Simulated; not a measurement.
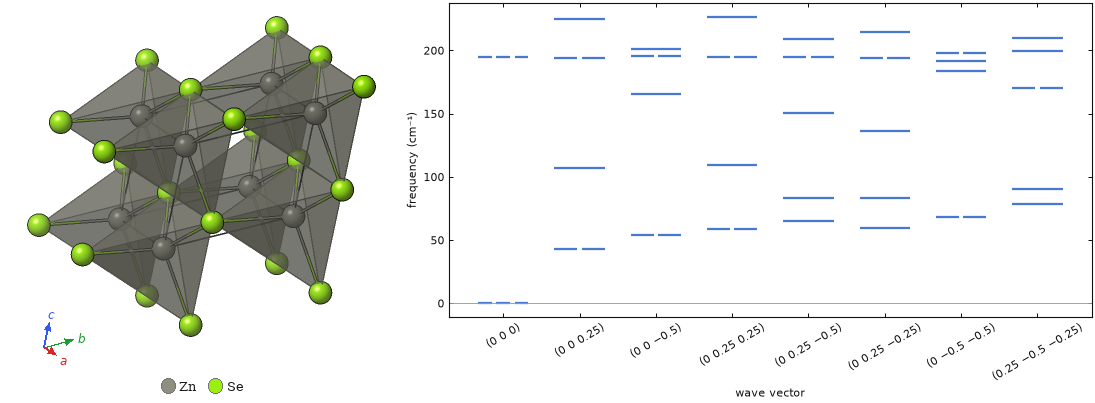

Figure. Phonon frequencies at several wave vectors (in fractions of the reciprocal vectors of the given cell) for ZnSe, space group F-43m (No. 216). Imaginary frequencies are drawn as negative. The cell is drawn beside the plot.

No frequency is imaginary, so the structure is stable to these displacements at the wave vectors computed. The highest mode among the wave vectors computed lies at 226.3 cm⁻¹, at (0 0.25 0.25) (at the zone centre itself the field of polar modes is left out).

Calculation: harmonic phonon frequencies at the irreducible points of a q mesh with atoms at rest in the given cell, q in fractions of the reciprocal cell vectors, no long-range term at q = 0, imaginary frequencies are negative, the first points where there are many; plane waves with PAW datasets. Level: PBE, no spin polarisation.

- wave cutoff: 420 eV
- k mesh: 8×8×8
- occupations: fixed
- pressure: 0 GPa
- phonon method: linear response
- q mesh: 4×4×4

The given structure:
```
CELL_PARAMETERS angstrom
0.00000 2.86630 2.86630
2.86630 0.00000 2.86630
2.86630 2.86630 0.00000
ATOMIC_POSITIONS crystal
Zn 0.00000 0.00000 0.00000
Se 0.25000 0.25000 0.25000
```

Caveats: response not fully shown to be converged on the k mesh.

Input file:
```
crystal:
  lattice:
    - [0.0, 2.866304347, 2.866304347]
    - [2.866304347, 0.0, 2.866304347]
    - [2.866304347, 2.866304347, 0.0]
  atoms:
    - { symbol: Zn, position: [0.0, 0.0, 0.0] }
    - { symbol: Se, position: [0.25, 0.25, 0.25] }
basis:
  ecutwfc: 420
kpoints:
  mp_grid: { grid: [8, 8, 8] }
hamiltonian:
  xc: pbe
scf:
  occupations: { method: fixed }
output:
  eigenvalues: true
phonons:
  method: dfpt
  dielectric: true
  rigid_motions: translations
  eigenvectors: true
  qmesh: [4, 4, 4]
  temperatures: { t_max: 1000, t_step: 100 }
  qpath:
    path:
      - [[0.0, 0.0, 0.0], [-0.5, -0.5, 0.0], [-0.375, -0.375, 0.25]]
      - [[-0.375, 0.0, 0.375], [0.0, 0.0, 0.0], [0.0, 0.0, 0.5], [-0.5, -0.25, 0.25], [-0.5, -0.5, 0.0]]
    npoints: 8
```

Command:
```bash
dft run input.yaml --threads 1 --pin off --max-ram 2560MiB --backend cpu --events-out ev --progress --plain --runs-dir out
```

Run time: the PBE phonon run behind this needed 8.8 min (wall time) on one thread of Arm Neoverse V1, with a peak memory of 1.2 GiB. The host was shared, so the time is rough. The program was a development build.
